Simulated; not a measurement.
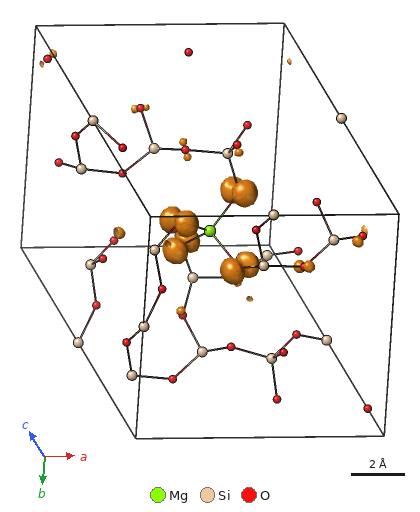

Figure 1: Mg on a silicon site in SiO2 (48-site supercell, relaxed). Density of the Kohn–Sham states between −0.25 and +0.25 eV from the Fermi level, scaled to one electron: orange surface at 0.04 1/Å³, in the supercell (defect at the centre) seen at an oblique angle.

Host space group P4_32_12; k mesh 2×2×2, Gaussian smearing of 0.05 eV; spin-polarised. The defect started at one place with small seeded moments; other sites and spin states weren't tried.

Level of theory: DFT PBE, scalar-relativistic, plane waves, PAW.

Core electrons are frozen (PAW), so the fields are smoothed inside the atomic spheres.

Describe this state.

Answer. The summed density of these states is localised: about 80 % of it stands above the even share that like atoms far from the site hold, and about 70 % lies on the five atoms within 2.0 Å of the site, out of 48. The largest shares are on four O atoms 1.9 Å from the site (70 % together).
Shares are sums over atomic cells sized by the Bader volumes.
Semilocal functionals tend to spread such a state over equivalent atoms; it may sit on fewer of them in truth.
Semilocal functionals spread out holes in oxides and halides, where they can trap themselves on one or two anions.
Projected on a minimal set of atomic orbitals, a measure other than the cells, its character is O 2p (over 95 %).
The window holds 3.8 one-electron states a cell.
The perfect supercell's gap on this k mesh is 5.7 eV (semilocal functionals narrow gaps, and a coarse mesh can miss the band edges).

Run times: 33 s (state densities), 5.4 s (perfect supercell) and 3.2 min (neutral defect), on 4 threads of Arm Neoverse V2, with other jobs on the host.
